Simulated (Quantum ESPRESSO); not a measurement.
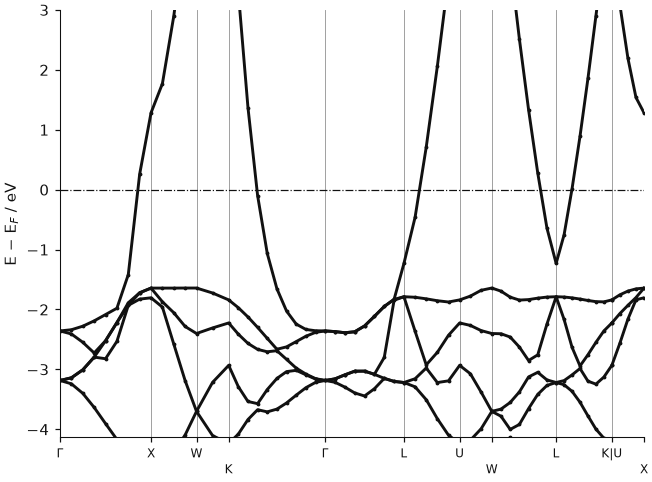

Band structure. Energies are counted from the Fermi level. The path has few k points, so lines between them are rough.

Q: Which Bravais lattice do the labels of the path belong to?

A: A face-centred cubic lattice: the path Γ–X–W–K–Γ–L–U–W–L–K|U–X runs through the special points of its Brillouin zone.

System: fcc Cu, space group Fm-3m, 1 atom in the primitive cell.

```cif
data_structure
_symmetry_space_group_name_H-M 'Fm-3m'
_symmetry_Int_Tables_number 225
_cell_length_a 3.6150
_cell_length_b 3.6150
_cell_length_c 3.6150
_cell_angle_alpha 90.000
_cell_angle_beta 90.000
_cell_angle_gamma 90.000
_cell_volume 47.24
loop_
_atom_site_label
_atom_site_type_symbol
_atom_site_symmetry_multiplicity
_atom_site_Wyckoff_symbol
_atom_site_fract_x
_atom_site_fract_y
_atom_site_fract_z
_atom_site_occupancy
Cu1 Cu 4 a 0.00000 0.00000 0.00000 1
```

Method: PBE, JTH 2.0 PBE, no spin polarisation, no spin-orbit coupling, 13×13×13 k mesh, 735 eV cutoff, Fermi-Dirac smearing of 0.05 eV (Quantum ESPRESSO).

Q: Metal, semiconductor or insulator?

A: A metal: bands cross the Fermi level along this path.

The cell is at 5 GPa in this functional. Bands are joined in order of energy, so crossings between the computed points show as kinks or gaps.

Run time: the PBE band structure behind this needed 16 s of wall time on one thread of Arm Neoverse V2. The host was shared with other jobs. The version of Quantum ESPRESSO was 7.5.
